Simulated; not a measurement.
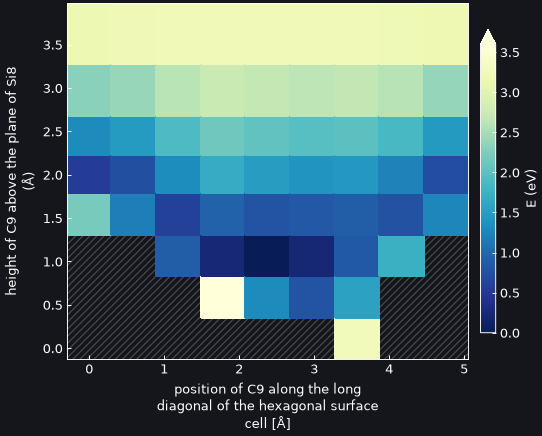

Energy landscape of C on a SiC(001) slab cut from the P6_3mc phase, its upper half relaxed before the scan (8 atoms of substrate and one adsorbate in a 1 × 1 cell). C is moved along a line over the surface and along the normal, above a rigid substrate. First axis: position of C9 along the long diagonal of the hexagonal surface cell, from above Si8. Second axis: height of C9 above the plane of Si8. Grid: 9 × 8 points. At 16 points there is no value (left out of the scan, as a rule where atoms come close). Points are written as (first, second). All energies are given in eV relative to the lowest grid point. Energies and slopes of some neighbouring points disagree (a jump in structure or state, or too coarse a mesh). These are results of DFT PBE, scalar-relativistic, plane waves, PAW, not measurements. Settings: cutoff 420 eV, k-mesh 9×9×1, gaussian smearing 0.05 eV, spin-polarised.

Drawn: one coloured cell a grid point, one colour for all values above the top of the scale, hatched blanks where no value was computed. 

Q: Summarise what can be read from the map.

A: The lowest grid point is at (2.38 Å, 1.07 Å) [nearest 1 C at 1.74 Å]. Some other grid points that lie below all their computed neighbours, which need not make them true minima: (0.00 Å, 2.03 Å) [nearest 1 Si at 2.03 Å] (0.54 eV higher). The highest grid point, (1.79 Å, 0.59 Å) [nearest 1 C at 1.16 Å], lies 3.60 eV above the lowest.

Grid values (eV):

```csv
"second ↓, first →",0.00,0.60,1.19,1.79,2.38,2.98,3.57,4.17,4.76
3.63,3.16,3.18,3.21,3.23,3.22,3.21,3.22,3.20,3.18
2.93,2.31,2.40,2.61,2.73,2.68,2.64,2.67,2.59,2.38
2.43,1.30,1.47,1.89,2.13,2.03,1.96,2.01,1.85,1.45
2.03,0.54,0.73,1.32,1.67,1.50,1.40,1.44,1.22,0.72
1.55,2.20,1.19,0.60,0.93,0.79,0.83,0.91,0.77,1.26
1.07,–,–,0.89,0.23,0.00,0.21,0.85,1.72,–
0.59,–,–,–,3.60,1.30,0.80,1.54,–,–
0.11,–,–,–,–,–,–,3.26,–,–
```

The whole map (56 points run) took 47 min on 1 thread of Intel(R) Xeon(R) Platinum 8488C (Sapphire Rapids) (shared host).

PAW datasets: the set soft_1.
